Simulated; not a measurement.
# Band-structure calculation of NaCuO$_{2}$ (part 1 of 2)

System: NaCuO$_{2}$ (P-1, 4 atoms in the cell).
Method: DFT, HSE06, plane waves, PAW, no spin polarisation (unnamed code).

The structure derives from a Materials Project entry. The geometry comes from this level: r2SCAN (a point of a series of strains). It belongs to a series of runs on one base structure; here: shear_xy strain +5.1%. Figures and captions count atoms from 1; the log counts them from 0 in places.

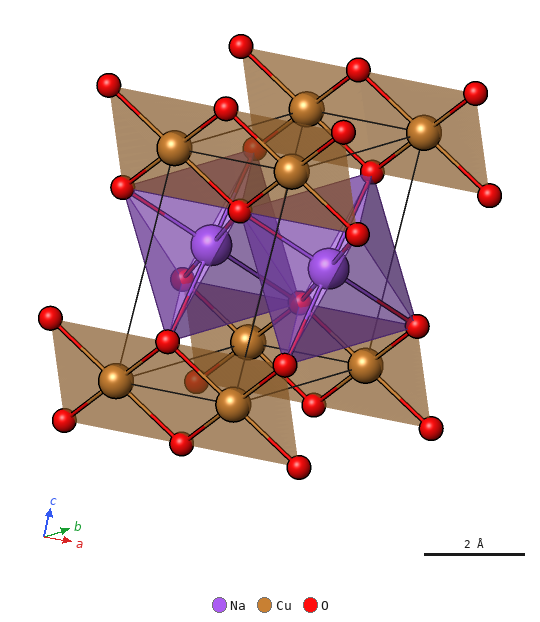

*The input geometry (polyhedral view of the cell of the calculation, set on other vectors, seen at an oblique angle; polyhedra are completed across the faces of the cell). An atom can appear more than once, as a periodic image.*

Input
```yaml
crystal:
  lattice:
    - [3.1600721471, -1.2831311176, -0.0070164366]
    - [3.2296667619, 1.4460694598, -0.0070164366]
    - [-3.0975833839, -0.0789883763, 5.2276580943]
  atoms:
    - { symbol: Na, position: [0.0, 0.0, 0.5] }
    - { symbol: Cu, position: [0.0, 0.0, 0.0] }
    - { symbol: O, position: [0.5657722704, 0.5716348599, 0.2270929124] }
    - { symbol: O, position: [0.4342277296, 0.4283651401, 0.7729070876] }
kpoints:
  mp_grid: { grid: [8, 8, 4] }
  band_path:
    path:
      - [0.0, 0.0, 0.0]
      - [-0.3117822098, 0.3117822098, 0.0]
      - [-0.6882177902, -0.3117822098, 0.0]
      - [-0.5, -0.5, 0.0]
      - [-0.5, -0.5, 0.5]
      - [-0.7214587972, -0.2785412028, 0.5]
      - [-0.2785412028, 0.2785412028, 0.5]
      - [0.0, 0.0, 0.5]
      - [-0.5, 0.0, 0.5]
      - [-0.1671247217, 0.1671247217, 0.5]
      - [-0.127604, 0.148437, 0.489583]
    npoints: 1
hamiltonian:
  xc: hse06
scf:
  occupations: { method: fixed }
  n_extra_bands: 5
output:
  forces: true
  stress: true
  eigenvalues: true
```

Command:
```bash
dft run input.yaml --threads 4 --pin off --max-ram 4608MiB --backend cpu --events-out ev --progress --plain --runs-dir out
```

Output
```
Warning: output.stress: scf.convergence.dr2_threshold = 1e-7 eV (the SCF's general default) is looser than the 4e-10 eV advised for a printed stress (1e-10 eV for each atom of the cell: 4). What an SCF threshold leaves in a stress goes as its square root, and in the free energy as the threshold itself, and one threshold admits the most on a small cell: of the crystals measured, under no hybrid functional and no lock of the moments, on runs that ended without the residual-converged pass, on stresses that held no estimate of that error, the worst erred by over 100 MPa in a component at 1e-7 eV an atom and by under 5 at 1e-10. Set scf.convergence.dr2_threshold to 4e-10 eV or tighter. The threshold is an SCF's pass mark: one that does not reach it within its budget of iterations ends unconverged, or closes short of it on a stop that the run arms, and scf.convergence.dr2_threshold's page says what that costs each kind of run
Warning: output.stress: scf.exx.energy_threshold = 1e-6 eV is looser than the 4e-8 eV advised for a stress under a hybrid functional (1e-8 eV for each atom of the cell: 4). Every SCF of the exchange loop can meet its threshold on dr2 while the loop round them stops early: no threshold on dr2 bounds what that leaves in the stress. Set scf.exx.energy_threshold to 4e-8 eV or tighter. The threshold is the loop's pass mark: a loop that does not reach it within its budget of cycles ends unconverged, and scf.exx.energy_threshold's page has the law
scf.n_extra_bands = 5 over 20 filled bands (N_el = 40.0): the run solves 25 bands
Engine: dft, aarch64-unknown-linux-gnu
Pseudopotentials: kind: paw
Pseudopotential: Na, paw, valence charge 9, recommended cutoff 420 eV (normal), Na.paw
Pseudopotential: Cu, paw, valence charge 19, recommended cutoff 420 eV (normal), Cu.paw
Pseudopotential: O, paw, valence charge 6, recommended cutoff 420 eV (normal), O.paw
Functional definition: HSE06
  parameter a = 0.25
  parameter omega = 0.11/bohr
  exchange = pbe_x - a*pbe_x_sr(omega) + a*exact_x_sr(omega)
  correlation = pbe_c
davidson cushion auto → on  (no smearing: the cushion is to keep the highest requested band from converging to the state above it; pin scf.eigensolver.cushion to override)
Crystal: 4 atoms, lattice volume = 45.493 Å³
Basis set: ecut = 420 eV, 885 PW (Γ), exchange–correlation on 48×48×90 points (8 copies of the dense FFT grid, shifted against one another)
Bands: 25, of which v1, the nominal top of the filled ones, is band 20 counted from 1 (19 counted from 0)
Symmetry: 2 space group operations
Space group: P-1 (ITA 2), of the structure as read, at distance tolerance 3.6e-5 Å
k-points: 132 of 256
Non-local potential: Na, projectors of the file, l = 0: 3, l = 1: 2, l = 2: 1
Non-local potential: Cu, projectors of the file, l = 0: 3, l = 1: 2, l = 2: 3, l = 3: 1
Non-local potential: O, projectors of the file, l = 0: 2, l = 1: 2, l = 2: 1
PAW form: soft (Blöchl's): semilocal exchange-correlation on the pseudo side does not see the compensation charge
PAW frozen core: Na, regenerated for the run's functional, and the local potential with it (the file was generated under x = pbe(κ = 0.804, μ = 0.2195149727645171), c = pbe(β = 0.06672455060314922))
PAW frozen core: Cu, regenerated for the run's functional, and the local potential with it (the file was generated under x = pbe(κ = 0.804, μ = 0.2195149727645171), c = pbe(β = 0.06672455060314922))
PAW frozen core: O, regenerated for the run's functional, and the local potential with it (the file was generated under x = pbe(κ = 0.804, μ = 0.2195149727645171), c = pbe(β = 0.06672455060314922))
PAW one-centre angular grid: Na, 110 points (default); XC on 96 Gauss nodes
PAW one-centre angular grid: Cu, 590 points (default); XC on 64 Gauss nodes
PAW one-centre angular grid: O, 110 points (default); XC on 96 Gauss nodes
Initial density: superposition of atomic densities (neutral atoms: chi_scale 0, normalization atom), corrected by the library's trained network
Initial wavefunctions: pseudopotential atomic-orbital guess
Functional: x = pbe(κ = 0.804, μ = 0.2195149727645171), c = pbe(β = 0.06672455060314922), warm-up for x = pbe(κ = 0.804, μ = 0.2195149727645171) + 0.25 (exact − pbe) at short range (hse, ω = 0.20786987370883472 Å⁻¹), c = pbe(β = 0.06672455060314922); HSE06 as pw.x's `hse` composes it (authors' and Libxc's form: `xc: wpbeh`)
SCF iter   1: F=—  HF=-9245.417027 eV  |F-HF|=—  |Δ(HF+E_count)|=         —  Δρ=7.39e-3  dr2=1.41e-2  ethr=1.77e-3  ⟨swp⟩=8.3  Hψ=15086  notcnv=0
preconditioner: auto → none  [insulator: Δε(μ)=0.590 eV  Ē_g=16.460 eV  n_scr=18 (ndim 8)  ℏωp=30.2 eV  f_vac=0.083]
SCF iter   2: F=—  HF=-9245.423327 eV  |F-HF|=—  |Δ(HF+E_count)|=   6.30e-3  Δρ=1.29e-2  dr2=5.45e-2  ethr=3.52e-5  ⟨swp⟩=4.0  Hψ=9734  notcnv=0  defer=1
SCF iter   3: F=—  HF=-9245.415288 eV  |F-HF|=—  |Δ(HF+E_count)|=   8.04e-3  Δρ=3.95e-3  dr2=4.41e-3  ethr=3.52e-5  ⟨swp⟩=3.2  Hψ=9178  notcnv=0
iter 4 solved again at ethr=3.79e-7 eV; its pass at ethr=1.10e-5 eV (dr2=1.52e-4 eV) is discarded
SCF iter   4: F=—  HF=-9245.414667 eV  |F-HF|=—  |Δ(HF+E_count)|=   6.21e-4  Δρ=8.31e-4  dr2=1.22e-4  ethr=3.79e-7  ⟨swp⟩=3.0  Hψ=15376  notcnv=0
eigensolver tolerance schedule: the retry pair's looser diagonalisation over-reported the residual by 0.24 of it (diagonalisation noise at 0.25 of the residual, at the tolerance the schedule requests for it); recorded, not acted on — ethr = c·dr2/N_el stays at c = 1.0e-1
SCF iter   5: F=-9245.414666 eV  HF=-9245.414662 eV  |F-HF|=3.23e-6  |Δ(HF+E_count)|=   4.24e-6  Δρ=1.33e-4  dr2=2.02e-6  ethr=3.06e-7  ⟨swp⟩=3.0  Hψ=8459  notcnv=0
SCF 1 stopped early in 5 iterations: F = -9245.414666 eV  dr2 = 2.02e-6
  greatest PAW one-centre occupation: 1.000 electrons in one spin orbital (limit 2), on the Cu atom at site 1 (counted from 0), in its partial waves of l = 0
Initial density: handed on by an earlier stage of this run
Initial wavefunctions: those handed on with the density
Functional: x = pbe(κ = 0.804, μ = 0.2195149727645171) + 0.25 (exact − pbe) at short range (hse, ω = 0.20786987370883472 Å⁻¹), c = pbe(β = 0.06672455060314922); HSE06 as pw.x's `hse` composes it (authors' and Libxc's form: `xc: wpbeh`)
Exchange kernel: α = 0.2500, screened, ω = 0.2079 Å⁻¹, Wigner–Seitz truncation, v(0) = 1046.6774 eV·Å³, q-mesh 8×8×4, nearest image of the exchange supercell L = 21.84 Å, pair-density grid 15×15×25, without the augmentation charges, whose exchange is taken in its separable form by FFT convolution over the k-point mesh (sized by the pseudopotential files, 18×20×36 at the most), smooth part of the exact exchange by density-matrix convolution
Frozen-core exchange: fock
SCF iter   1: F=—  HF=-9243.853873 eV  |F-HF|=—  |Δ(HF+E_count)|=         —  Δρ=1.09e-2  dr2=3.92e-2  ethr=5.05e-8  ⟨swp⟩=7.9  Hψ=19832  notcnv=0
preconditioner: auto → none  [insulator: Δε(μ)=2.435 eV  Ē_g=19.274 eV  n_scr=18 (ndim 8)  ℏωp=30.2 eV  f_vac=0.082]
SCF iter   2: F=—  HF=-9243.838468 eV  |F-HF|=—  |Δ(HF+E_count)|=   1.54e-2  Δρ=6.66e-3  dr2=1.29e-2  ethr=5.05e-8  ⟨swp⟩=5.0  Hψ=15179  notcnv=0
SCF iter   3: F=—  HF=-9243.836156 eV  |F-HF|=—  |Δ(HF+E_count)|=   2.31e-3  Δρ=2.41e-3  dr2=8.09e-3  ethr=5.05e-8  ⟨swp⟩=4.1  Hψ=13312  notcnv=0
SCF iter   4: F=—  HF=-9243.868654 eV  |F-HF|=—  |Δ(HF+E_count)|=   3.25e-2  Δρ=3.50e-3  dr2=5.54e-3  ethr=5.05e-8  ⟨swp⟩=5.1  Hψ=15457  notcnv=0
SCF iter   5: F=—  HF=-9243.867310 eV  |F-HF|=—  |Δ(HF+E_count)|=   1.34e-3  Δρ=8.83e-4  dr2=9.75e-4  ethr=5.05e-8  ⟨swp⟩=4.4  Hψ=12832  notcnv=0
SCF iter   6: F=—  HF=-9243.869458 eV  |F-HF|=—  |Δ(HF+E_count)|=   2.15e-3  Δρ=2.22e-3  dr2=1.86e-3  ethr=5.05e-8  ⟨swp⟩=4.3  Hψ=11786  notcnv=0
SCF iter   7: F=—  HF=-9243.869250 eV  |F-HF|=—  |Δ(HF+E_count)|=   2.07e-4  Δρ=1.27e-3  dr2=5.57e-4  ethr=5.05e-8  ⟨swp⟩=4.1  Hψ=11870  notcnv=0
SCF iter   8: F=—  HF=-9243.869195 eV  |F-HF|=—  |Δ(HF+E_count)|=   5.56e-5  Δρ=5.52e-5  dr2=2.09e-5  ethr=5.05e-8  ⟨swp⟩=4.0  Hψ=11432  notcnv=0
SCF iter   9: F=-9243.869215 eV  HF=-9243.869219 eV  |F-HF|=4.39e-6  |Δ(HF+E_count)|=   2.46e-5  Δρ=8.53e-5  dr2=3.73e-6  ethr=1.23e-9  ⟨swp⟩=4.1  Hψ=12555  notcnv=0  defer=2
SCF 2 stopped early in 9 iterations: F = -9243.869215 eV  dr2 = 3.73e-6
  Residual-converged pass: ⟨swp⟩=3.0  Hψ=6936  notcnv=0  max |occ|·‖R‖ = 6.7e-6 eV (tolerance 6.7e-6 eV)  dr2=3.73e-6  dr2_onsite=7.76e-7  max |Δocc| = 0.0e0
hybrid outer 1: dexx = +4.035e-2 eV, tail = 1.26e-4 eV
Exchange kernel: α = 0.2500, screened, ω = 0.2079 Å⁻¹, Wigner–Seitz truncation, v(0) = 1046.6774 eV·Å³, q-mesh 8×8×4, nearest image of the exchange supercell L = 21.84 Å, pair-density grid 15×15×25, without the augmentation charges, whose exchange is taken in its separable form by FFT convolution over the k-point mesh (sized by the pseudopotential files, 18×20×36 at the most), smooth part of the exact exchange by density-matrix convolution
Frozen-core exchange: fock
SCF iter   1: F=—  HF=-9243.868633 eV  |F-HF|=—  |Δ(HF+E_count)|=         —  Δρ=1.03e-4  dr2=2.45e-6  ethr=1.58e-6  ⟨swp⟩=3.0  Hψ=8030  notcnv=0
preconditioner: auto → none  [insulator: Δε(μ)=2.539 eV  Ē_g=19.267 eV  n_scr=18 (ndim 8)  ℏωp=30.2 eV  f_vac=0.107]
SCF iter   2: F=—  HF=-9243.868635 eV  |F-HF|=—  |Δ(HF+E_count)|=   2.02e-6  Δρ=5.01e-5  dr2=6.34e-7  ethr=5.72e-9  ⟨swp⟩=4.0  Hψ=11782  notcnv=0
SCF iter   3: F=—  HF=-9243.868635 eV  |F-HF|=—  |Δ(HF+E_count)|=   5.96e-8  Δρ=3.62e-5  dr2=3.51e-7  ethr=1.43e-9  ⟨swp⟩=3.1  Hψ=8885  notcnv=0  defer=1
SCF iter   4: F=—  HF=-9243.868635 eV  |F-HF|=—  |Δ(HF+E_count)|=   5.94e-8  Δρ=1.09e-5  dr2=1.75e-8  ethr=8.35e-10  ⟨swp⟩=2.5  Hψ=7341  notcnv=0  defer=2
SCF iter   5: F=—  HF=-9243.868635 eV  |F-HF|=—  |Δ(HF+E_count)|=   7.47e-9  Δρ=5.16e-6  dr2=5.27e-9  ethr=4.22e-11  ⟨swp⟩=3.6  Hψ=9435  notcnv=0  defer=10
SCF iter   6: F=-9243.868635 eV  HF=-9243.868635 eV  |F-HF|=1.13e-10  |Δ(HF+E_count)|=  9.19e-10  Δρ=1.37e-6  dr2=3.77e-10  ethr=1.27e-11  ⟨swp⟩=3.3  Hψ=9562  notcnv=0  defer=5
SCF 3 converged in 6 iterations: F = -9243.868635 eV  dr2 = 3.77e-10
  Residual-converged pass: ⟨swp⟩=3.0  Hψ=8217  notcnv=0  max |occ|·‖R‖ = 4.3e-7 eV (tolerance 4.4e-7 eV)  dr2=3.76e-10  dr2_onsite=1.79e-10  max |Δocc| = 0.0e0
hybrid outer 2: dexx = +1.357e-6 eV, tail = 9.04e-8 eV, Δε = 5.57e-3 eV (about 1.86e-4 eV left of the loop's levels), ΔF = 3.26e-2 eV/Å (tail 4.90e-3)
Exchange kernel: α = 0.2500, screened, ω = 0.2079 Å⁻¹, Wigner–Seitz truncation, v(0) = 1046.6774 eV·Å³, q-mesh 8×8×4, nearest image of the exchange supercell L = 21.84 Å, pair-density grid 15×15×25, without the augmentation charges, whose exchange is taken in its separable form by FFT convolution over the k-point mesh (sized by the pseudopotential files, 18×20×36 at the most), smooth part of the exact exchange by density-matrix convolution
Frozen-core exchange: fock
SCF iter   1: F=—  HF=-9243.868635 eV  |F-HF|=—  |Δ(HF+E_count)|=         —  Δρ=3.77e-6  dr2=6.42e-9  ethr=1.13e-9  ⟨swp⟩=3.1  Hψ=7487  notcnv=0
preconditioner: auto → none  [insulator: Δε(μ)=2.538 eV  Ē_g=19.267 eV  n_scr=18 (ndim 8)  ℏωp=30.2 eV  f_vac=0.107]
SCF iter   2: F=-9243.868635 eV  HF=-9243.868635 eV  |F-HF|=7.69e-10  |Δ(HF+E_count)|=   3.17e-9  Δρ=2.36e-6  dr2=7.23e-10  ethr=1.26e-11  ⟨swp⟩=4.1  Hψ=10095  notcnv=0  defer=4
SCF 4 converged in 2 iterations: F = -9243.868635 eV  dr2 = 7.23e-10
  Residual-converged pass: ⟨swp⟩=3.0  Hψ=8623  notcnv=0  max |occ|·‖R‖ = 3.9e-7 eV (tolerance 4.4e-7 eV)  dr2=7.22e-10  dr2_onsite=6.74e-10  max |Δocc| = 0.0e0
```

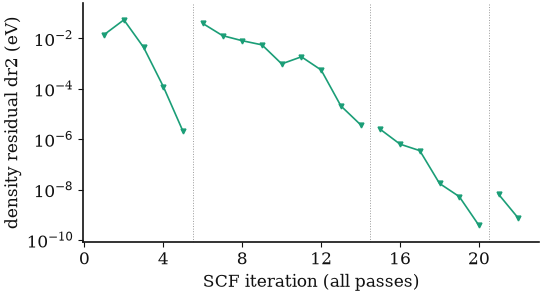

*Convergence of the self-consistent field: density residual dr2 against the SCF iteration. The run starts with a semilocal functional; after that each stretch between dotted lines is one SCF of the hybrid functional between two exact rebuilds of the exchange operator by the outer loop. Early passes are stopped at a loose threshold.*

The passes take 5, 9, 6 and 2 iterations.

Time and hardware: the HSE06 single point behind this (4 atoms in its input) took 1.9 min of wall time on 4 threads of Arm Neoverse V2, with a peak memory of 3 GiB. The host was shared with other jobs. The unnamed code was a development build.
